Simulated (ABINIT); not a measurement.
# Rpa calculation, with input and output: Ge (part 1 of 3)

System: Ge (P6₃/mmc, 4 atoms in the cell).
Method: Kohn-Sham DFT of a periodic cell, LDA, PseudoDojo NC SR LDA v0.4.1 standard, RPA, no spin polarisation (ABINIT 10.8.3).

The structure derives from a Materials Project entry.

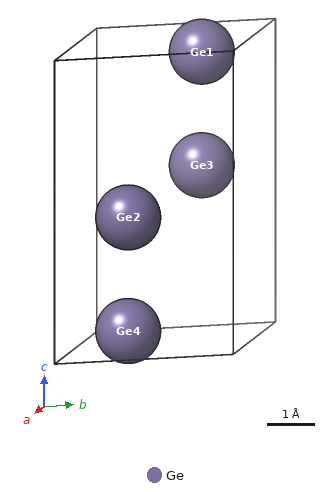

Figure 1. The input geometry (spheres-only view of the cell of the calculation, seen slightly off an axis; atoms are numbered from 1 in the order of the input). An atom can appear more than once, as a periodic image.

Input
```
# Datasets
ndtset 3

# Pseudopotentials
pp_dirpath "./"
pseudos "Ge.upf"

# Structure
acell 3.9975858431 3.9975858432 6.59937795 Angstrom
rprim
     1.0000000000     0.0000000000     0.0000000000
    -0.5000000000     0.8660254038     0.0000000000
     0.0000000000     0.0000000000     1.0000000000
ntypat 1
znucl 32
natom 4
typat 1 1 1 1
xred
            1/3            2/3   0.9370987500
            2/3            1/3   0.4370987500
            1/3            2/3   0.5629012500
            2/3            1/3   0.0629012500

# Plane-wave basis
ecut 952.398519 eV

# k points
kptopt 1
ngkpt 3 3 2
nshiftk 1
shiftk 0.0 0.0 0.0
istwfk *1

# Exchange and correlation
ixc 7

# Bands and occupations
occopt 1

# SCF cycle
nstep 80
diemac 6.0

# Output
iomode 3
prteig 0
prtebands 0

# Dataset 1: ground state
nband1 28
tolvrs1 1.0e-12
prtden1 1
prtwf1 0

# Dataset 2: empty bands at fixed density
iscf2 -2
getden2 1
nband2 228
nbdbuf2 20
tolwfr2 1.0e-12
nstep2 120
prtden2 0

# Dataset 3: screening
optdriver3 3
getwfk3 2
nband3 208
ecuteps3 4.0
ecutwfn3 21.0
inclvkb3 2
gwcalctyp3 1
gwrpacorr3 1
nfreqim3 8
```

Command:
```bash
mpirun --bind-to none -np 4 abinit run.abi > log 2>&1
```

The program's output
```
.Version 10.8.3 of ABINIT
 DATASET    1 : space group P6_3/m m c (#194); Bravais hP (primitive hexag.)
================================================================================
 Values of the parameters that define the memory need for DATASET  1.
     intxc =       0    ionmov =       0      iscf =       7    lmnmax =       6
     lnmax =       6     mgfft =      72  mpssoang =       3    mqgrid =    3322
     natom =       4  nloc_mem =       1    nspden =       1   nspinor =       1
    nsppol =       1      nsym =      24    n1xccc =    2501    ntypat =       1
    occopt =       1   xclevel =       1
       mpw =        6114          nfft =      145800          nkpt =           6
================================================================================
================================================================================

 DATASET    2 : space group P6_3/m m c (#194); Bravais hP (primitive hexag.)
================================================================================
 Values of the parameters that define the memory need for DATASET  2.
     intxc =       0    ionmov =       0      iscf =      -2    lmnmax =       6
     lnmax =       6     mgfft =      72  mpssoang =       3    mqgrid =    3322
     natom =       4  nloc_mem =       1    nspden =       1   nspinor =       1
    nsppol =       1      nsym =      24    n1xccc =    2501    ntypat =       1
    occopt =       1   xclevel =       1
       mpw =        6114          nfft =      145800          nkpt =           6
================================================================================
================================================================================

 DATASET    3 : space group P6_3/m m c (#194); Bravais hP (primitive hexag.)
================================================================================
 Values of the parameters that define the memory need for DATASET  3.
     intxc =       0    ionmov =       0      iscf =       7    lmnmax =       6
     lnmax =       6     mgfft =      54  mpssoang =       3    mqgrid =    3001
     natom =       4  nloc_mem =       1    nspden =       1   nspinor =       1
    nsppol =       1      nsym =      24    n1xccc =    2501    ntypat =       1
    occopt =       1   xclevel =       1
       mpw =        2846          nfft =       55296          nkpt =           6
================================================================================
================================================================================

--------------------------------------------------------------------------------
------------- Echo of variables that govern the present computation ------------
--------------------------------------------------------------------------------
 -outvars: echo values of preprocessed input variables --------
            acell      7.5543424083E+00  7.5543424085E+00  1.2471016927E+01 Bohr
              amu      7.26100000E+01
           diemac      6.00000000E+00
             ecut1     3.50000000E+01 Hartree
             ecut2     3.50000000E+01 Hartree
             ecut3     2.10000000E+01 Hartree
          ecuteps1     0.00000000E+00 Hartree
          ecuteps2     0.00000000E+00 Hartree
          ecuteps3     4.00000000E+00 Hartree
          ecutwfn1     0.00000000E+00 Hartree
          ecutwfn2     0.00000000E+00 Hartree
          ecutwfn3     2.10000000E+01 Hartree
           getden1          0
           getden2          1
           getden3          0
           getwfk1          0
           getwfk2          0
           getwfk3          2
        gwcalctyp1          0
        gwcalctyp2          0
        gwcalctyp3          1
        gwrpacorr1          0
        gwrpacorr2          0
        gwrpacorr3          1
             iscf1          7
             iscf2         -2
             iscf3          7
              ixc           7
           jdtset        1    2    3
         kptrlatt        3    0    0      0    3    0      0    0    2
          kptrlen      2.26630272E+01
            natom           4
            nband1         28
            nband2        228
            nband3        208
           nbdbuf1          0
           nbdbuf2         20
           nbdbuf3          0
           ndtset           3
          nfreqim1         -1
          nfreqim2         -1
          nfreqim3          8
            ngfft1         45      45      72
            ngfft2         45      45      72
            ngfft3         32      32      54
             nkpt           6
           npweps1          0
           npweps2          0
           npweps3        245
            nstep1         80
            nstep2        120
            nstep3         80
             nsym          24
           ntypat           1
        optdriver1          0
        optdriver2          0
        optdriver3          3
           prtden1          1
           prtden2          0
           prtden3          1
        prtebands           0
           prteig           0
            prtwf1          0
            prtwf2          1
            prtwf3          1
            rprim      1.0000000000E+00  0.0000000000E+00  0.0000000000E+00
                      -5.0000000000E-01  8.6602540380E-01  0.0000000000E+00
                       0.0000000000E+00  0.0000000000E+00  1.0000000000E+00
          spgroup         194
           tolvrs1     1.00000000E-12
           tolvrs2     0.00000000E+00
           tolvrs3     0.00000000E+00
           tolwfr1     0.00000000E+00
           tolwfr2     1.00000000E-12
           tolwfr3     0.00000000E+00
            typat      1  1  1  1
           xangst     -3.3333133618E-11  2.3080072627E+00  6.1842688277E+00
                       1.9987929215E+00  1.1540036314E+00  2.8845798527E+00
                      -3.3333133618E-11  2.3080072627E+00  3.7147980973E+00
                       1.9987929215E+00  1.1540036314E+00  4.1510912228E-01
            xcart     -6.2990493457E-11  4.3615016231E+00  1.1686574373E+01
                       3.7771712041E+00  2.1807508116E+00  5.4510659100E+00
                      -6.2990493457E-11  4.3615016231E+00  7.0199510169E+00
                       3.7771712041E+00  2.1807508116E+00  7.8444255347E-01
             xred      3.3333333333E-01  6.6666666667E-01  9.3709875000E-01
                       6.6666666667E-01  3.3333333333E-01  4.3709875000E-01
                       3.3333333333E-01  6.6666666667E-01  5.6290125000E-01
                       6.6666666667E-01  3.3333333333E-01  6.2901250000E-02
            znucl       32.00000

================================================================================

 chkinp: Checking input parameters for consistency, jdtset=   1.

 chkinp: Checking input parameters for consistency, jdtset=   2.

 chkinp: Checking input parameters for consistency, jdtset=   3.

================================================================================
== DATASET  1 ==================================================================

--- !DatasetInfo
iteration_state: {dtset: 1, }
dimensions: {natom: 4, nkpt: 6, mband: 28, nsppol: 1, nspinor: 1, nspden: 1, mpw: 6114, }
cutoff_energies: {ecut:  35.0, pawecutdg:  -1.0, }
electrons: {nelect:   5.60000000E+01, charge:   0.00000000E+00, occopt:   1.00000000E+00, tsmear:   1.00000000E-02, }
meta: {optdriver: 0, ionmov: 0, optcell: 0, iscf: 7, paral_kgb: 0, }
...

 Exchange-correlation functional for the present dataset will be:
  LDA: Perdew-Wang 92 LSD fit to Ceperley-Alder data - ixc=7
  J.P.Perdew and Y.Wang, PRB 45, 13244 (1992)

 Real(R)+Recip(G) space primitive vectors, cartesian coordinates (Bohr,Bohr^-1):
 R(1)=  7.5543424  0.0000000  0.0000000  G(1)=  0.1323742  0.0764263  0.0000000
 R(2)= -3.7771712  6.5422524  0.0000000  G(2)=  0.0000000  0.1528526  0.0000000
 R(3)=  0.0000000  0.0000000 12.4710169  G(3)=  0.0000000  0.0000000  0.0801859
 Unit cell volume ucvol=  6.1634777E+02 bohr^3
 Angles (23,13,12)=  9.00000000E+01  9.00000000E+01  1.20000000E+02 degrees

 getcut: wavevector=  0.0000  0.0000  0.0000  ngfft=  45  45  72
         ecut(hartree)=     35.000   => boxcut(ratio)=   2.16786

--- Pseudopotential description ------------------------------------------------
- pspini: atom type   1  psp file is ./Ge.upf
  32.00000  14.00000  201201                  znucl, zion, pspdat
12 -1012 2 -1 1524                            pspcod,pspxc,lmax,lloc,mmax
     nproj     2     2     2

   6.78615238E+03                                ecore*ucvol(ha*bohr**3)
--------------------------------------------------------------------------------

================================================================================

--- !BeginCycle
iteration_state: {dtset: 1, }
solver: {iscf: 7, nstep: 80, nline: 4, wfoptalg: 0, }
tolerances: {tolvrs: 1.00E-12, }
...

     iter   Etot(hartree)      deltaE(h)  residm     vres2
 ETOT  1  -344.07850716935    -3.441E+02 7.632E-01 6.704E+03
 ETOT  2  -355.34523729596    -1.127E+01 2.078E-01 8.949E+03
 ETOT  3  -356.60609113272    -1.261E+00 2.873E-02 2.110E+03
 ETOT  4  -356.73611027078    -1.300E-01 2.775E-03 1.218E+03
 ETOT  5  -356.83341215708    -9.730E-02 4.787E-04 5.264E+02
 ETOT  6  -356.89323411829    -5.982E-02 4.816E-04 1.048E+02
 ETOT  7  -356.90777283607    -1.454E-02 2.826E-04 4.722E+00
 ETOT  8  -356.90852654415    -7.537E-04 1.286E-04 1.995E-03
 ETOT  9  -356.90854943578    -2.289E-05 8.537E-05 2.876E-02
 ETOT 10  -356.90856874934    -1.931E-05 5.503E-05 5.599E-04
 ETOT 11  -356.90857750943    -8.760E-06 3.759E-05 1.082E-05
 ETOT 12  -356.90858260189    -5.092E-06 2.131E-05 1.817E-05
 ETOT 13  -356.90858560257    -3.001E-06 1.455E-05 1.102E-05
 ETOT 14  -356.90858738020    -1.778E-06 8.096E-06 8.290E-05
 ETOT 15  -356.90858845237    -1.072E-06 5.436E-06 8.598E-06
 ETOT 16  -356.90858909182    -6.394E-07 3.047E-06 1.007E-05
 ETOT 17  -356.90858947816    -3.863E-07 2.041E-06 4.836E-06
 ETOT 18  -356.90858970982    -2.317E-07 1.147E-06 2.076E-05
 ETOT 19  -356.90858985340    -1.436E-07 7.596E-07 6.421E-07
 ETOT 20  -356.90858993944    -8.604E-08 4.328E-07 8.636E-07
 ETOT 21  -356.90858999178    -5.234E-08 2.850E-07 7.290E-07
 ETOT 22  -356.90859002375    -3.197E-08 1.630E-07 5.934E-07
 ETOT 23  -356.90859004325    -1.950E-08 1.075E-07 2.064E-07
 ETOT 24  -356.90859005515    -1.190E-08 6.126E-08 6.453E-09
 ETOT 25  -356.90859006240    -7.257E-09 4.049E-08 3.382E-09
 ETOT 26  -356.90859006684    -4.441E-09 2.303E-08 1.747E-10
 ETOT 27  -356.90859006954    -2.701E-09 1.523E-08 8.528E-10
 ETOT 28  -356.90859007120    -1.656E-09 8.658E-09 3.228E-10
 ETOT 29  -356.90859007223    -1.029E-09 5.727E-09 4.347E-10
 ETOT 30  -356.90859007284    -6.083E-10 3.253E-09 1.904E-10
 ETOT 31  -356.90859007323    -3.928E-10 2.153E-09 6.258E-10
 ETOT 32  -356.90859007347    -2.351E-10 1.222E-09 1.231E-10
 ETOT 33  -356.90859007359    -1.256E-10 8.087E-10 3.905E-10
 ETOT 34  -356.90859007369    -9.385E-11 4.590E-10 2.522E-10
 ETOT 35  -356.90859007374    -5.065E-11 3.039E-10 2.446E-10
 ETOT 36  -356.90859007377    -3.683E-11 1.723E-10 2.038E-10
 ETOT 37  -356.90859007379    -1.410E-11 1.141E-10 1.073E-10
 ETOT 38  -356.90859007379    -6.821E-12 6.462E-11 7.621E-11
 ETOT 39  -356.90859007382    -3.058E-11 4.283E-11 2.250E-11
 ETOT 40  -356.90859007381     1.239E-11 2.428E-11 8.136E-12
 ETOT 41  -356.90859007381     3.411E-13 1.609E-11 9.007E-12
 ETOT 42  -356.90859007383    -1.808E-11 9.112E-12 5.618E-12
 ETOT 43  -356.90859007382     1.239E-11 6.036E-12 2.004E-11
 ETOT 44  -356.90859007382    -2.956E-12 3.416E-12 4.134E-14

 At SCF step   44       vres2   =  4.13E-14 < tolvrs=  1.00E-12 =>converged.

 Cartesian components of stress tensor (hartree/bohr^3)
  sigma(1 1)= -1.45155760E-05  sigma(3 2)=  0.00000000E+00
  sigma(2 2)= -1.45155776E-05  sigma(3 1)=  0.00000000E+00
  sigma(3 3)=  1.78288185E-04  sigma(2 1)=  2.57792032E-13

--- !ResultsGS
iteration_state: {dtset: 1, }
comment   : Summary of ground state results
lattice_vectors:
- [  7.5543424,   0.0000000,   0.0000000, ]
- [ -3.7771712,   6.5422524,   0.0000000, ]
- [  0.0000000,   0.0000000,  12.4710169, ]
lattice_lengths: [   7.55434,    7.55434,   12.47102, ]
lattice_angles: [ 90.000,  90.000, 120.000, ] # degrees, (23, 13, 12)
lattice_volume:   6.1634777E+02
convergence: {deltae: -2.956E-12, res2:  4.134E-14, residm:  3.416E-12, diffor: null, }
etotal    :  -3.56908590E+02
entropy   :   0.00000000E+00
fermie    :   1.36315548E-01
cartesian_stress_tensor: # hartree/bohr^3
- [ -1.45155760E-05,   2.57792032E-13,   0.00000000E+00, ]
- [  2.57792032E-13,  -1.45155776E-05,   0.00000000E+00, ]
- [  0.00000000E+00,   0.00000000E+00,   1.78288185E-04, ]
pressure_GPa:  -1.4638E+00
xred      :
- [  3.3333E-01,   6.6667E-01,   9.3710E-01, Ge]
- [  6.6667E-01,   3.3333E-01,   4.3710E-01, Ge]
- [  3.3333E-01,   6.6667E-01,   5.6290E-01, Ge]
- [  6.6667E-01,   3.3333E-01,   6.2901E-02, Ge]
cartesian_forces: # hartree/bohr
- [  8.55448189E-28,  -1.15241757E-27,  -2.80890000E-03, ]
- [ -1.42574698E-27,  -1.81094189E-27,  -2.80890000E-03, ]
- [ -8.55448189E-28,   1.15241757E-27,   2.80890000E-03, ]
- [  1.42574698E-27,   1.81094189E-27,   2.80890000E-03, ]
force_length_stats: {min:   2.80890000E-03, max:   2.80890000E-03, mean:   2.80890000E-03, }
...

 Integrated electronic density in atomic spheres:
 ------------------------------------------------
 Atom  Sphere_radius  Integrated_density
    1        2.00000         11.58614971
    2        2.00000         11.58614971
    3        2.00000         11.58614971
    4        2.00000         11.58614971
================================================================================

 ----iterations are completed or convergence reached----

 Mean square residual over all n,k,spin=   20.338E-15; max=  34.157E-13
 reduced coordinates (array xred) for    4 atoms
       0.333333333333      0.666666666667      0.937098750000
       0.666666666667      0.333333333333      0.437098750000
       0.333333333333      0.666666666667      0.562901250000
       0.666666666667      0.333333333333      0.062901250000
 rms dE/dt=  2.0224E-02; max dE/dt=  3.5030E-02; dE/dt below (all hartree)
    1      -0.000000000000      0.000000000000      0.035029839441
    2       0.000000000000      0.000000000000      0.035029839441
    3       0.000000000000     -0.000000000000     -0.035029839441
    4      -0.000000000000     -0.000000000000     -0.035029839441

 cartesian coordinates (angstrom) at end:
    1     -0.00000000003333     2.30800726272163     6.18426882772256
    2      1.99879292153333     1.15400363136081     2.88457985272256
    3     -0.00000000003333     2.30800726272163     3.71479809727744
    4      1.99879292153333     1.15400363136081     0.41510912227744

 cartesian forces (hartree/bohr) at end:
    1      0.00000000000000    -0.00000000000000    -0.00280889999965
    2     -0.00000000000000    -0.00000000000000    -0.00280889999965
    3     -0.00000000000000     0.00000000000000     0.00280889999965
    4      0.00000000000000     0.00000000000000     0.00280889999965
 frms,max,avg= 1.6217192E-03 2.8089000E-03   0.000E+00  0.000E+00  0.000E+00 h/b

 cartesian forces (eV/Angstrom) at end:
    1      0.00000000000000    -0.00000000000000    -0.14443944541406
    2     -0.00000000000000    -0.00000000000000    -0.14443944541406
    3     -0.00000000000000     0.00000000000000     0.14443944541406
    4      0.00000000000000     0.00000000000000     0.14443944541406
 frms,max,avg= 8.3392153E-02 1.4443945E-01   0.000E+00  0.000E+00  0.000E+00 e/A
 length scales=  7.554342408265  7.554342408454 12.471016926855 bohr
              =  3.997585843100  3.997585843200  6.599377950000 angstroms
 Fermi (or HOMO) energy (hartree) =   0.13632   Average Vxc (hartree)=  -0.38061
 Eigenvalues (hartree) for nkpt=   6  k points:
 kpt#   1, nband= 28, wtk=  0.05556, kpt=  0.0000  0.0000  0.0000 (reduced coord)
  -0.77665   -0.77665   -0.77548   -0.77522   -0.77522   -0.77500   -0.77435   -0.77435
  -0.77240   -0.77240   -0.76784   -0.76784   -0.76762   -0.76706   -0.76656   -0.76656
  -0.76601   -0.76601   -0.76488   -0.76488   -0.32951   -0.25523   -0.13881    0.08737
   0.08737    0.13328    0.13384    0.13632
 prteigrs : prtvol=0 or 1, do not print more k-points.

--- !EnergyTerms
iteration_state     : {dtset: 1, }
comment             : Components of total free energy in Hartree
kinetic             :  2.67562997698925E+02
hartree             :  1.11438715359379E+02
xc                  : -8.58575015399581E+01
Ewald energy        : -1.96672286965792E+02
psp_core            :  1.10102650801354E+01
local_psp           : -2.79437667002765E+02
non_local_psp       : -1.84953112703745E+02
total_energy        : -3.56908590073821E+02
total_energy_eV     : -9.71197749900724E+03
band_energy         : -3.18838471003924E+01
...

 Cartesian components of stress tensor (hartree/bohr^3)
  sigma(1 1)= -1.45155760E-05  sigma(3 2)=  0.00000000E+00
  sigma(2 2)= -1.45155776E-05  sigma(3 1)=  0.00000000E+00
  sigma(3 3)=  1.78288185E-04  sigma(2 1)=  2.57792032E-13
```
